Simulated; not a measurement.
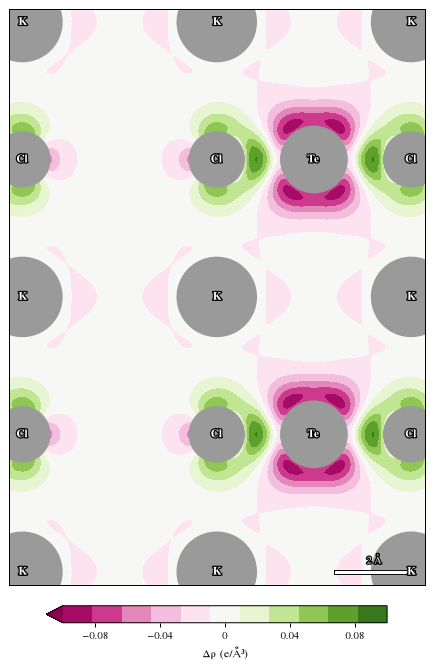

Figure. K$_{2}$TeCl$_{6}$. Deformation density (self-consistent density less superposed neutral spherical atoms): a map on the (011) plane of the conventional cell, with grey discs over the atomic cores. Cores are masked to 1.0 Å (K), 0.9 Å (Te) and 0.7 Å (Cl).

Space group Fm-3m.

Computed with an electronic-structure code, DFT PBE, scalar-relativistic, plane waves, PAW.

In a PAW calculation such maps are meaningful between the atoms, not at the nuclei.

```yaml
crystal:
  lattice:
    - [10.13994, 0.00000, 0.00000]
    - [0.00000, 10.13994, 0.00000]
    - [0.00000, 0.00000, 10.13994]
  atoms:
    - { symbol: K, position: [0.25000, 0.25000, 0.25000] }
    - { symbol: K, position: [0.75000, 0.75000, 0.25000] }
    - { symbol: K, position: [0.75000, 0.25000, 0.75000] }
    - { symbol: K, position: [0.25000, 0.75000, 0.75000] }
    - { symbol: K, position: [0.75000, 0.25000, 0.25000] }
    - { symbol: K, position: [0.25000, 0.75000, 0.25000] }
    - { symbol: K, position: [0.25000, 0.25000, 0.75000] }
    - { symbol: K, position: [0.75000, 0.75000, 0.75000] }
    - { symbol: Te, position: [0.00000, 0.00000, 0.00000] }
    - { symbol: Te, position: [0.50000, 0.50000, 0.00000] }
    - { symbol: Te, position: [0.50000, 0.00000, 0.50000] }
    - { symbol: Te, position: [0.00000, 0.50000, 0.50000] }
    - { symbol: Cl, position: [0.00000, 0.00000, 0.25000] }
    - { symbol: Cl, position: [0.50000, 0.50000, 0.25000] }
    - { symbol: Cl, position: [0.50000, 0.00000, 0.75000] }
    - { symbol: Cl, position: [0.00000, 0.50000, 0.75000] }
    - { symbol: Cl, position: [0.50000, 0.00000, 0.25000] }
    - { symbol: Cl, position: [0.00000, 0.50000, 0.25000] }
    - { symbol: Cl, position: [0.00000, 0.00000, 0.75000] }
    - { symbol: Cl, position: [0.50000, 0.50000, 0.75000] }
    - { symbol: Cl, position: [0.00000, 0.25000, 0.00000] }
    - { symbol: Cl, position: [0.50000, 0.75000, 0.00000] }
    - { symbol: Cl, position: [0.50000, 0.25000, 0.50000] }
    - { symbol: Cl, position: [0.00000, 0.75000, 0.50000] }
    - { symbol: Cl, position: [0.75000, 0.00000, 0.00000] }
    - { symbol: Cl, position: [0.25000, 0.50000, 0.00000] }
    - { symbol: Cl, position: [0.25000, 0.00000, 0.50000] }
    - { symbol: Cl, position: [0.75000, 0.50000, 0.50000] }
    - { symbol: Cl, position: [0.50000, 0.25000, 0.00000] }
    - { symbol: Cl, position: [0.00000, 0.75000, 0.00000] }
    - { symbol: Cl, position: [0.00000, 0.25000, 0.50000] }
    - { symbol: Cl, position: [0.50000, 0.75000, 0.50000] }
    - { symbol: Cl, position: [0.25000, 0.00000, 0.00000] }
    - { symbol: Cl, position: [0.75000, 0.50000, 0.00000] }
    - { symbol: Cl, position: [0.75000, 0.00000, 0.50000] }
    - { symbol: Cl, position: [0.25000, 0.50000, 0.50000] }
```

Q: Where does charge go when the atoms form this crystal?

A: Cl–Te (2.53 Å): Δρ is +0.05 e/Å³ at the midpoint, with a peak of 0.08 e/Å³ 1.0 Å from Cl: bond charge of a polar bond.
- Cl–K (3.59 Å): Δρ is about zero at the midpoint, so little or no bond charge builds up halfway.
- Over the whole cell, outside the masked cores, the largest gain, 0.08 e/Å³, lies 0.9 Å from a chlorine nucleus and 1.6 Å from a tellurium one, and the largest loss, 0.09 e/Å³, lies 1.1 Å from a tellurium nucleus.
- The rearranged charge, half the integral of |Δρ|, is about 0.18 e an atom.
- Bader charges: K +0.89, Te +1.75 and Cl −0.59 e.

Run time: 45 s on 1 thread of Arm Neoverse V2 (shared host), peak memory 0.52 GiB.
